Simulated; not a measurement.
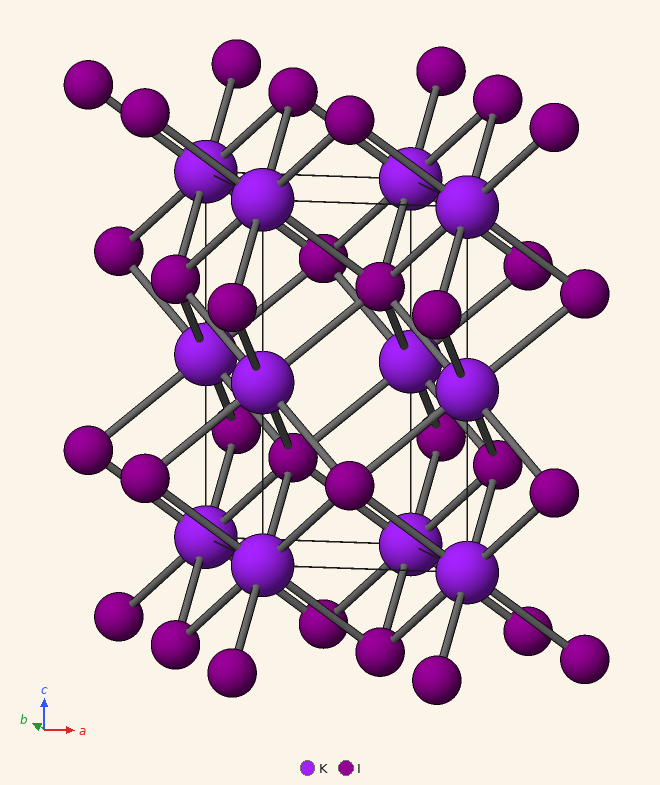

This ball-and-stick model is shown slightly off an axis. The lines enclose the conventional unit cell; boundary atoms appear with their images. Every bond is drawn to its end, so some atoms lie outside the box. Cell: a = 4.97 Å, b = 4.97 Å, c = 8.68 Å, α = 90.00°, β = 90.00°, γ = 120.00°.

Provenance: a structure listed in the Materials Project. Earlier steps of the study may have refined or changed the cell and positions. An electronic-structure calculation with the program was run on it.

### What is this?

The compound is KI. Space group P6_3/mmc (No. 194), lattice primitive hexagonal. This arrangement goes by the name nickel arsenide (NiAs) type. Counting shared atoms by their share gives 2 K, 2 I, or 4 atoms. K is linked to six I in an octahedral arrangement at about 3.6 Å. Each I atom has six K in a distorted trigonal prismatic arrangement at about 3.6 Å around it. The bonds build a three-dimensional framework.

All computed values are from the program, DFT PBE, scalar-relativistic, plane waves, PAW. Settings: an energy cutoff of 420 eV, k-points about 0.24 Å⁻¹ apart, Gaussian smearing of 0.02 eV, no spin polarisation.

### Metal or not?

An insulator at this level, with a gap of 3.78 eV, direct.

### List the Bader charges.

K +0.82 e; I -0.82 e.

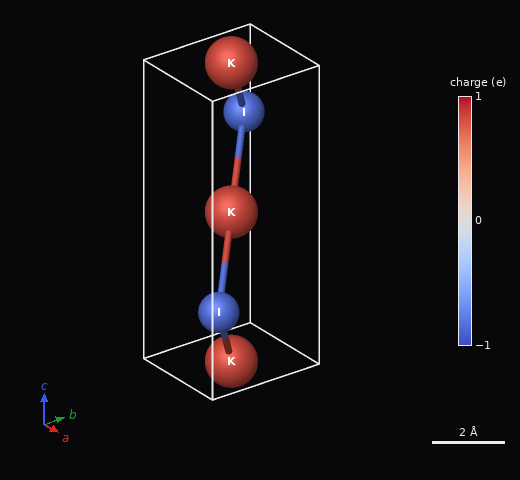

The atoms coloured by those charges. The run's cell of 4 atoms is drawn, so axes and origin can differ from the first picture.

### Are forces and stress small enough to call this relaxed?

Yes. All forces vanish to within 0.01 eV/Å. The pressure is 0.0 GPa, close to zero.

The PBE single point behind this (4 atoms in its input) needed 39 s of wall time on one thread of Intel Xeon 6975P-C (Granite Rapids). Command: `dft run input.yaml --threads 1 --pin off --max-ram 2560MiB --backend cpu --events-out ev --progress --plain --runs-dir out`. The host was shared with other jobs. The program was a development build.
